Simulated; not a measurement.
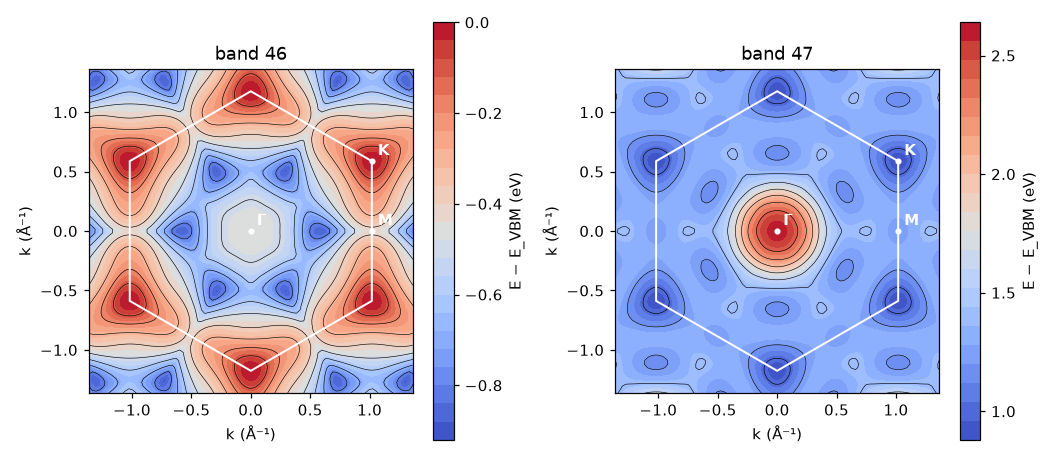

Two bands of a single layer of Te2Mo (space group of the slab cell P-6m2) over the plane of the sheet: the highest mostly filled and the lowest mostly empty one.

The calculation used an electronic-structure code, DFT PBE, spin-orbit coupling, plane waves, PAW; levels and slopes on a dense k mesh at the converged density. Non-magnetic. The levels come from a k mesh of 42×42×1 points. Cell and positions as given, without relaxation. The cell comes from a database of computed structures, not from a measurement.

Q: Give both levels and their distance at the named points.

A:
```tsv
point	lower band (eV)	upper band (eV)	distance (eV)
Γ	−0.47	2.60	3.06
K	0.00	0.91	0.91
M	−0.44	1.25	1.69
```

Q: Where are the band edges of the whole zone?

A: The valence band has two equivalent maxima at K, mass 0.57 mₑ in all directions; the conduction band has two equivalent minima at K, mass 0.46 mₑ in all directions. The gap is direct, 0.91 eV at this level of theory (semilocal functionals give gaps that are too small, and can reorder valleys that lie close).

Timing: the run behind this (3 atoms in its input) took 11 min of wall time on one thread of Arm Neoverse V2, with a peak memory of 1.7 GiB. The command was `dft run input.yaml --threads 1 --pin off --max-ram 3072MiB --backend cpu --events-out ev --progress --plain --runs-dir out`. The host was shared, and the program was a development build.
